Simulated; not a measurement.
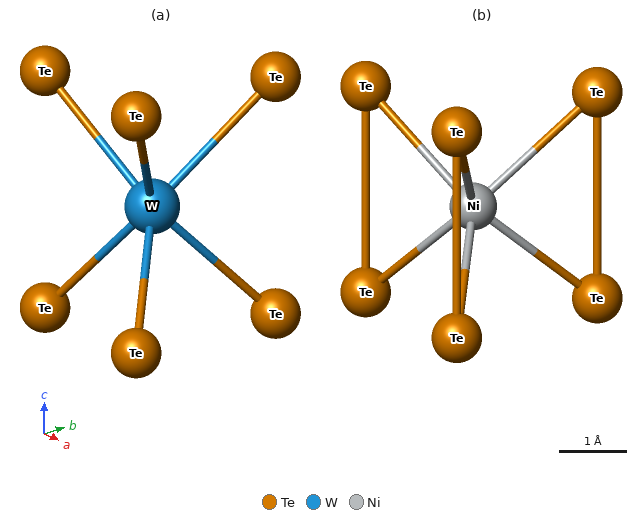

Left: perfect Te$_{2}$W. Right: the same region with one point defect, after relaxing the atoms in a supercell of 42 sites. A ball-and-stick model of the atoms within 3.3 Å of one point, seen slightly off an axis.

Method: DFT PBE+D3(BJ), scalar-relativistic, plane waves, PAW. Set-up: plane-wave cutoff 420 eV; k-point mesh 2 × 2 × 2; occupations gaussian; smearing width 0.01 eV; collinear spin. The cell is small and the k-mesh coarse, so the numbers are rough. A uniform background neutralises the charged cell. The axes drawn are those of the host's conventional cell.

What kind of defect was made?

Answer. A tungsten atom is replaced by nickel.

The charge state of the cell is −1.

How does the lattice respond?

Answer. In the host the W atom has 6 Te at 2.72 Å; the Ni atom ends with 6 Te at 2.58 Å. Of the host's atoms, a tungsten atom moves furthest from its site, by 0.29 Å.

Wall times with 42 atoms in the input, where recorded: PBE+D3(BJ) single point, 31 s; PBE+D3(BJ) relaxation, 10 min. They ran on 4 threads of Arm Neoverse V2. The times give a sense of scale, and aren't a controlled comparison. The machines were shared, and the program was a development build.
